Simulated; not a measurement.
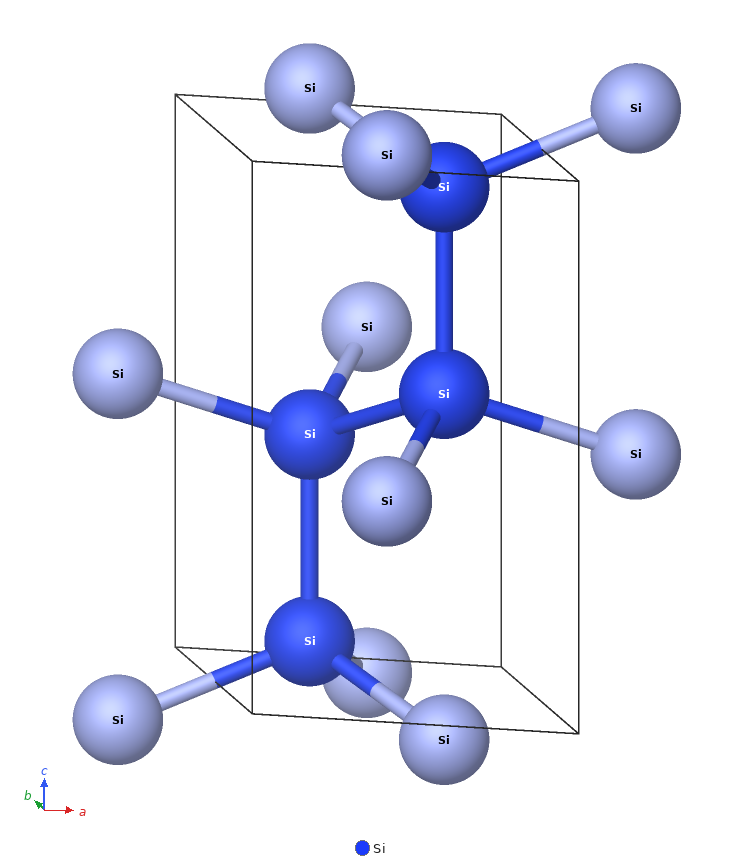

We look at a ball-and-stick model of the crystal slightly off an axis. The parallelepiped is the conventional unit cell. Bonded atoms from the next cells complete the picture, in fainter colours.

Si, hexagonal diamond (lonsdaleite type), space group P6_3/mmc (No. 194), a = 3.832 Å, b = 3.832 Å, c = 6.341 Å, α = 90.00°, β = 90.00°, γ = 120.00°. The structure comes from a structure listed in the Materials Project. Earlier steps of the study may have refined or changed the cell and positions. The program was used for an electronic-structure calculation on it.

This one geometry was computed with an electronic-structure code (DFT, plane waves, PAW) at three levels of theory: HSE06, PBE and r2SCAN. It was relaxed beforehand with r2SCAN.

Q: How does the band gap change with the level of theory?

A: PBE: a gap of 0.43 eV, indirect; r2SCAN: a gap of 0.61 eV, indirect; HSE06: a gap of 0.97 eV, indirect.

Q: Collect the results in a table.

A:
| level | cutoff (eV) | k-mesh of the run's cell | gap (eV) | pressure (GPa) |
| --- | --- | --- | --- | --- |
| HSE06 | 420 | 6×6×4 | 0.97 | -0.2 |
| PBE | 420 | 12×12×4 | 0.43 | 1.3 |
| r2SCAN | 500 | 12×12×4 | 0.61 | 0.0 |

Gaps are taken on the k-mesh, the band path or extra points of each run.

Wall times with 4 atoms in the input: PBE single point, 1.4 s; r2SCAN single point, 3.1 s; HSE06 single point, 42 s. They ran on 4 threads of Arm Neoverse V1. Launch command: `dft run input.yaml --threads 4 --pin off --max-ram 4608MiB --backend cpu --events-out ev --progress --plain --runs-dir out`. The times give a sense of scale, and aren't a controlled comparison. The hosts were shared, and the program was a development build.
